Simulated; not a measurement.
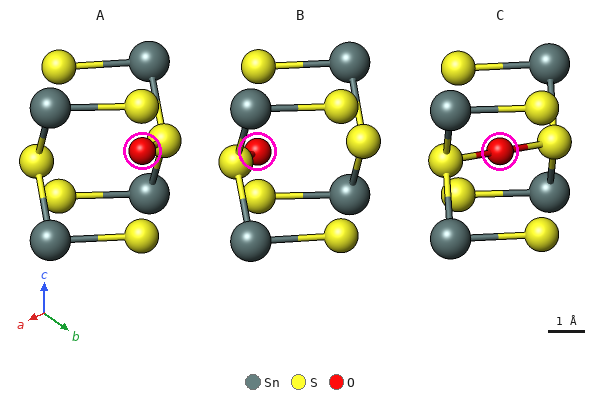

3 geometries from a converged minimum-energy path of a defect cell of composition Sn₄S₈O (13 atoms in the cell), shuffled. A ball-and-stick model of the atoms within 4.2 Å of the middle of the path, seen slightly off an axis. The moving atom is ringed, with any periodic copies. Bonds to atoms that aren't drawn are left out.

Theory: DFT PBE, scalar-relativistic, plane waves, PAW. Set-up: plane-wave cutoff 420 eV; k-point mesh 2 × 2 × 2; Gaussian smearing 0.02 eV; 5 movable images; climbing image.

Question: Which frame is the top of the path?

Answer: C. In order along the path, whose images run from 0 to 6: A (image 0, 0.00 eV), C (image 3, +1.80 eV), B (image 6, 0.00 eV). The O atom travels furthest, 2.39 Å from end to end, along [1 −2 −1], on a path that bends up to 0.22 Å away from the straight line. At the highest image its nearest neighbour (S) is 1.96 Å away, against 1.50 Å at the start, and the surrounding atoms stand up to 0.30 Å off the mean of their end positions. Breaking: O–S (1.50 → 3.28 Å). Forming: O–S (3.28 → 1.50 Å).

Limits of the set-up: the periodic images lie only 6.8 Å apart, so the values are limited by the cell's size.

Cost: 2.2 min on 4 threads of Intel(R) Xeon(R) Platinum 8259CL CPU @ 2.50GHz (Skylake/Cascade Lake), on a shared host, peak memory 1.4 GiB.
